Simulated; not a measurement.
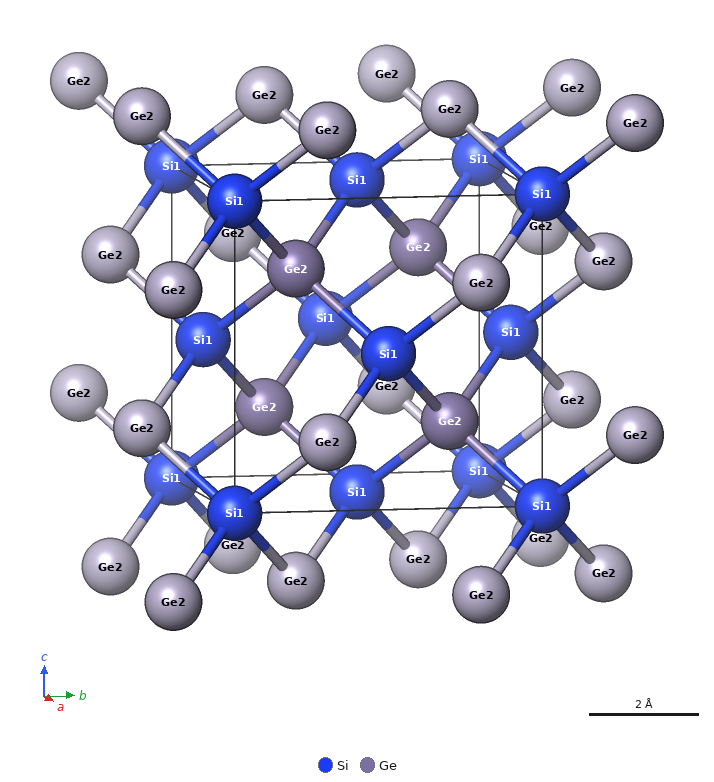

The structure (ball-and-stick view of the cell 4 times as large as that of the calculation, set on its symmetry axes, seen slightly off an axis; neighbours outside the cell are drawn fainter; atoms are numbered from 1 in the order of the input).

# Two runs on GeSi

System: GeSi (F-43m, 2 atoms in the cell).
Method of run 1: DFT PBE, scalar-relativistic, plane waves, PAW, no spin polarisation.

The structure derives from a Materials Project entry. Text and figures count atoms from 1; the logs count them from 0 in places.

## Input file, run 1
```yaml
crystal:
  lattice:
    - [0.0, 2.8828472242, 2.8828472242]
    - [2.8828472242, 0.0, 2.8828472242]
    - [2.8828472242, 2.8828472242, 0.0]
  atoms:
    - { symbol: Si, position: [0.0, 0.0, 0.0] }
    - { symbol: Ge, position: [0.75, 0.75, 0.75] }
basis:
  ecutwfc: 420
kpoints:
  mp_grid: { grid: [12, 12, 12] }
hamiltonian:
  xc: pbe
scf:
  occupations: { method: gaussian, width: 0.05 }
output:
  forces: true
  stress: true
  eigenvalues: true
```

Command:
```bash
dft run input.yaml --threads 1 --pin off --max-ram 1331MiB --backend cpu --events-out ev --progress --plain --runs-dir out
```

Hardware: 1 thread of an x86-64 CPU, shared host.

## Output, shortened to warnings, some set-up lines, iterations and results (run 1)
```
Basis set: ecut = 420 eV, 941 PW (Γ), exchange–correlation on 60×60×60 points (8 copies of the dense FFT grid, shifted against one another)
Symmetry: 24 space group operations
k-points: 72 of 1728 (time reversal used)
Initial density: superposition of atomic densities (neutral atoms: chi_scale 0, normalization atom), corrected by the library's trained network
[...]
SCF iter   1: F=—  HF=-4930.671233 eV  |F-HF|=—  |Δ(HF+E_count)|=         —  Δρ=1.83e-3  dr2=2.18e-3  ethr=1.77e-3  ⟨swp⟩=5.8  Hψ=5857  notcnv=0
SCF iter   2: F=—  HF=-4930.670953 eV  |F-HF|=—  |Δ(HF+E_count)|=   2.80e-4  Δρ=8.90e-4  dr2=3.80e-4  ethr=1.21e-5  ⟨swp⟩=2.1  Hψ=1939  notcnv=0
SCF iter   3: F=—  HF=-4930.671012 eV  |F-HF|=—  |Δ(HF+E_count)|=   5.86e-5  Δρ=2.71e-4  dr2=2.55e-5  ethr=2.11e-6  ⟨swp⟩=2.0  Hψ=1584  notcnv=0
SCF iter   4: F=—  HF=-4930.670996 eV  |F-HF|=—  |Δ(HF+E_count)|=   1.61e-5  Δρ=8.49e-5  dr2=3.72e-6  ethr=1.42e-7  ⟨swp⟩=2.0  Hψ=1495  notcnv=0
SCF iter   5: F=—  HF=-4930.670998 eV  |F-HF|=—  |Δ(HF+E_count)|=   1.80e-6  Δρ=2.81e-5  dr2=3.55e-7  ethr=2.07e-8  ⟨swp⟩=2.2  Hψ=1297  notcnv=0
SCF iter   6: F=-4930.670998 eV  HF=-4930.670998 eV  |F-HF|=4.03e-8  |Δ(HF+E_count)|=   4.02e-7  Δρ=8.95e-6  dr2=2.12e-8  ethr=5.56e-10  ⟨swp⟩=5.6  Hψ=4550  notcnv=0
SCF 1 converged in 6 iterations: F = -4930.670998 eV  dr2 = 2.12e-8
SCF converged after 6 iterations
Free energy (F): -4930.670998 eV
Harris-Foulkes:  -4930.670998 eV  (|F-HF|=4.03e-8)
Internal energy: -4930.670998 eV  (E = F + TS)
E sigma→0 (E₀):  -4930.670998 eV
Fermi energy:    6.398751 eV
--- Per-component energies (eV) ---
  E_band       = -172.072844
  E_kinetic    = 148.481895
  E_local      = -2730.952823  (includes V_loc(G=0)·N_el)
  E_nonlocal   = 443.736480
  E_hartree    = 1195.690524
  E_xc         = -129.225618
  E_vxc        = -109.314830  (∫ρ·V_xc dr)
  E_paw        = -2532.485699  (= ΣΔE_a)
  E_vpaw       = -315.411579  (= ΣTr[D̂ρ^β])
  E_aug_tail   = 0.000226  (compensation charges beyond the density's cutoff)
  E_ewald      = -1325.915982
  E_smearing   = -0.000000  (= −TS)
  E_closure    = -0.000000  (closes the sum)
  Σ components = -4930.670998   (vs F -4930.670998, Δ=0.00e0)
--- Forces (eV/Å), atoms counted from 1 ---
  atom   1  Si    -0.00000000     0.00000000    -0.00000000
  atom   2  Ge     0.00000000     0.00000000    -0.00000000
  max |Σ_I F_I| component: 1.48e-16 eV/Å
--- Stress (GPa, compression-positive) ---
       -5.268585      -0.000000      -0.000000
       -0.000000      -5.268585       0.000000
       -0.000000       0.000000      -5.268585
  P = ⅓ Tr σ = -5.2686 GPa (-52.686 kbar)
```

The input of run 2 differs as follows (lines with − go, lines with + come):
```diff
-    - [0.0, 2.8828472242, 2.8828472242]
-    - [2.8828472242, 0.0, 2.8828472242]
-    - [2.8828472242, 2.8828472242, 0.0]
+    - [0.0, 2.7024804668, 2.7024804668]
+    - [2.7024804668, 0.0, 2.7024804668]
+    - [2.7024804668, 2.7024804668, 0.0]
-  xc: pbe
+  xc: pbesol
```

Predict how the results change.

The total energies belong to different methods, so their difference says nothing on which is more stable or more accurate. The gap on the mesh goes from 0.49 to 0.34 eV. The pressure goes from −5.27 to 7.09 GPa. The volume per atom goes from 23.96 to 19.74 Å³. The functional changes from PBE to PBEsol. The number of SCF iterations is the same. The plane waves at Γ go from 941 to 749.

## Output, shortened to warnings, some set-up lines, iterations and results (run 2)
```
Basis set: ecut = 420 eV, 749 PW (Γ), exchange–correlation on 54×54×54 points (8 copies of the dense FFT grid, shifted against one another)
Symmetry: 24 space group operations
k-points: 72 of 1728 (time reversal used)
Initial density: superposition of atomic densities (neutral atoms: chi_scale 0, normalization atom), corrected by the library's trained network
[...]
SCF iter   1: F=—  HF=-4874.894543 eV  |F-HF|=—  |Δ(HF+E_count)|=         —  Δρ=2.30e-3  dr2=1.75e-3  ethr=1.77e-3  ⟨swp⟩=5.7  Hψ=5774  notcnv=0
SCF iter   2: F=—  HF=-4874.893643 eV  |F-HF|=—  |Δ(HF+E_count)|=   9.00e-4  Δρ=1.12e-3  dr2=2.57e-4  ethr=9.70e-6  ⟨swp⟩=2.4  Hψ=2086  notcnv=0
SCF iter   3: F=—  HF=-4874.893649 eV  |F-HF|=—  |Δ(HF+E_count)|=   6.20e-6  Δρ=2.67e-4  dr2=2.29e-5  ethr=1.43e-6  ⟨swp⟩=2.0  Hψ=1584  notcnv=0
SCF iter   4: F=—  HF=-4874.893620 eV  |F-HF|=—  |Δ(HF+E_count)|=   2.92e-5  Δρ=1.01e-4  dr2=2.48e-6  ethr=1.27e-7  ⟨swp⟩=2.0  Hψ=1584  notcnv=0
SCF iter   5: F=—  HF=-4874.893621 eV  |F-HF|=—  |Δ(HF+E_count)|=   7.98e-7  Δρ=3.49e-5  dr2=2.08e-7  ethr=1.38e-8  ⟨swp⟩=2.1  Hψ=1541  notcnv=0
SCF iter   6: F=-4874.893621 eV  HF=-4874.893621 eV  |F-HF|=1.88e-9  |Δ(HF+E_count)|=   1.32e-7  Δρ=5.44e-6  dr2=5.08e-9  ethr=5.56e-10  ⟨swp⟩=4.1  Hψ=3187  notcnv=0
SCF 1 converged in 6 iterations: F = -4874.893621 eV  dr2 = 5.08e-9
SCF converged after 6 iterations
Free energy (F): -4874.893621 eV
Harris-Foulkes:  -4874.893621 eV  (|F-HF|=1.88e-9)
Internal energy: -4874.893621 eV  (E = F + TS)
E sigma→0 (E₀):  -4874.893621 eV
Fermi energy:    8.507189 eV
--- Per-component energies (eV) ---
  E_band       = -138.853217
  E_kinetic    = 154.300738
  E_local      = -2596.881964  (includes V_loc(G=0)·N_el)
  E_nonlocal   = 447.564842
  E_hartree    = 1143.283534
  E_xc         = -130.867140
  E_vxc        = -113.164152  (∫ρ·V_xc dr)
  E_paw        = -2478.834210  (= ΣΔE_a)
  E_vpaw       = -317.242139  (= ΣTr[D̂ρ^β])
  E_aug_tail   = 0.000273  (compensation charges beyond the density's cutoff)
  E_ewald      = -1414.409191
  E_core_change = 0.949497  (= ΣΔE_core)
  E_smearing   = -0.000000  (= −TS)
  E_closure    = 0.000000  (closes the sum)
  Σ components = -4874.893621   (vs F -4874.893621, Δ=0.00e0)
--- Forces (eV/Å), atoms counted from 1 ---
  atom   1  Si    -0.00000000     0.00000000     0.00000000
  atom   2  Ge     0.00000000    -0.00000000    -0.00000000
  max |Σ_I F_I| component: 9.25e-17 eV/Å
--- Stress (GPa, compression-positive) ---
        7.085106      -0.000000      -0.000000
       -0.000000       7.085106       0.000000
       -0.000000       0.000000       7.085106
  P = ⅓ Tr σ = 7.0851 GPa (70.851 kbar)
```

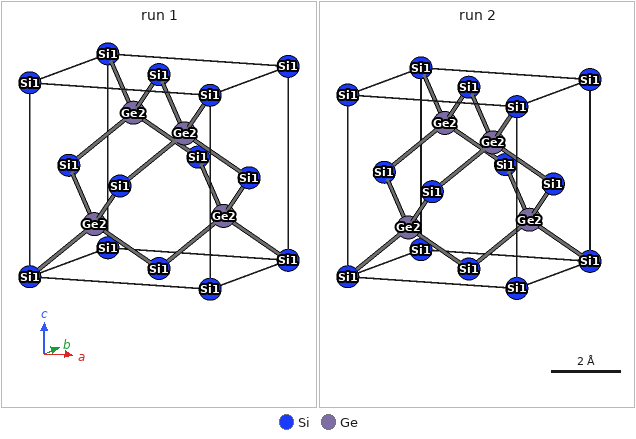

The two input geometries at one scale (ball-and-stick view of the cell 4 times as large as that of the calculation, set on its symmetry axes, seen slightly off an axis). No atom moves by more than 0.005 Å relative to the cell. The volume changes by −17.6 %, with a = b = c 5.766 → 5.405 Å (−6.3 %). Among the contacts that change: Si1–Ge2 2.497 → 2.340 Å.

## The two runs side by side

| quantity | run 1 | run 2 |
| --- | --- | --- |
| outcome | converged | converged |
| free energy per atom (eV) | −2465.3355 | −2437.4468 |
| gap on the mesh (eV) | 0.49 | 0.34 |
| pressure (GPa) | −5.27 | 7.09 |
| volume per atom (Å³) | 23.96 | 19.74 |
| largest force (eV/Å) | 0.000 | 0.000 |
| SCF iterations | 6 | 6 |
| irreducible k-points | 72 | 72 |
| plane waves at Γ | 941 | 749 |
| wall time (shared host) | 6.2 s | 8.6 s |

For run 1: The cell is under a tension of 5.3 GPa at this level, so it is not at its equilibrium volume. For run 2: The cell is under a pressure of 7.1 GPa at this level, so it is not at its equilibrium volume.
